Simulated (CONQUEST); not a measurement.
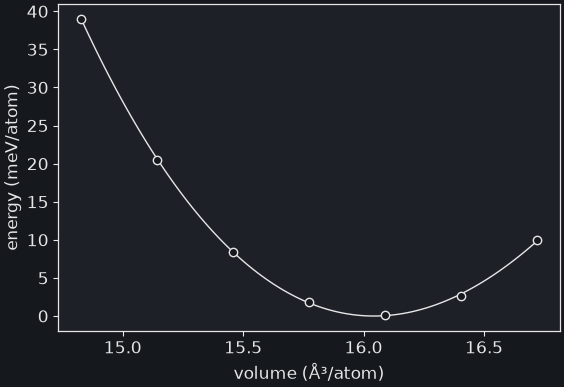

The picture above shows the energy against volume.

How it was computed, with CONQUEST 1.3: DFT in numerical atomic orbitals with pseudopotentials, no spin polarisation; energies at scaled volumes of the given cell, shape and fractions fixed, counted from the fit's minimum, third-order Birch-Murnaghan fit. Level: PBE.

Q: For which of these solids was it computed?
A. PbSe, Fm-3m (No. 225)
B. KNbO₃, P4mm (No. 99)
C. NbAl₃, I4/mmm (No. 139)

A: C, NbAl₃: energy from 0.10 meV/atom to 39.04 meV/atom, V0 16.04 Å³/atom, B0 118 GPa. The others give: PbSe, energy from 0.01 meV/atom to 67.22 meV/atom, V0 30.3 Å³/atom, B0 45.2 GPa; KNbO₃, energy from 0 meV/atom to 101 meV/atom, V0 13.67 Å³/atom, B0 164 GPa.

For KNbO₃, limits of the calculation: small atomic basis; shape and atomic fractions are frozen while scaling, which makes layered, chain and framework solids too stiff.

For NbAl₃, limits of the calculation: shape and atomic fractions are frozen while scaling, which makes layered, chain and framework solids too stiff.

For PbSe, limits of the calculation: the fit and the printed pressures don't fully agree, or the minimum lies near the end of the range; spin-orbit coupling left out, heavy elements.

Time and hardware: 3 timed runs behind this (PBE equation of state) needed 5.7 to 13 min of wall time each, on one thread of Intel Xeon 6975P-C (Granite Rapids) or Intel Xeon Platinum 8488C (Sapphire Rapids). The hosts were shared, so the times are rough.
